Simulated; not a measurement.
```
Ba Ti O
1.0
     4.04473    0.00000    0.00000
     0.00000    8.08945    0.00000
     0.00000    0.00000    4.06313
Ba Ti O
2 2 6
Direct
  0.00000 0.00000 0.00000
  0.00000 0.50000 0.00000
  0.50000 0.25000 0.49000
  0.50000 0.75000 0.49000
  0.50000 0.25000 0.01900
  0.50000 0.75000 0.01900
  0.50000 0.00000 0.51700
  0.50000 0.50000 0.51700
  0.00000 0.25000 0.51700
  0.00000 0.75000 0.51700
```

Space group P4mm; not relaxed (largest force 0.6 eV/Å); computed pressure about −6 GPa in this cell; computed without spin polarisation.

Computed with DFT, PAW plane waves, r2SCAN.

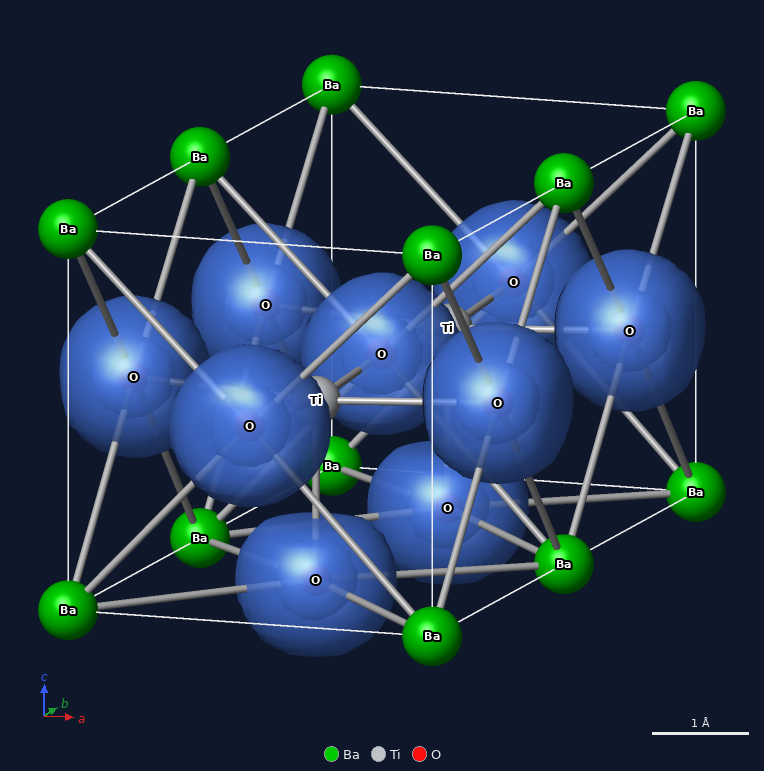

BaTiO$_{3}$. Isosurface of the electron localisation function at 0.75 (blue), seen slightly off an axis. Core shells are left out. Sticks mark near contacts.

In a PAW calculation such maps are meaningful between the atoms, not at the nuclei.

> Describe the localisation domains.

The surface consists of six regions wrapped around O (the valence shell of each), counted in one cell of 10 atoms. Any copies at cell faces, edges or corners count once. Along the contacts the grid gives the following. Ti–O (1.91 Å): the ELF peaks at about 0.80 in the valence shell of O, 0.6 Å from its nucleus, and is about 0.25 at the midpoint (no localised pair shows between them). Ba–O (2.82 Å): the ELF is about 0.10 at the midpoint (an ionic contact with no shared pair).

The run behind this (10 atoms in its input) took 33 s on one thread (processor not recorded). The program was a development build.
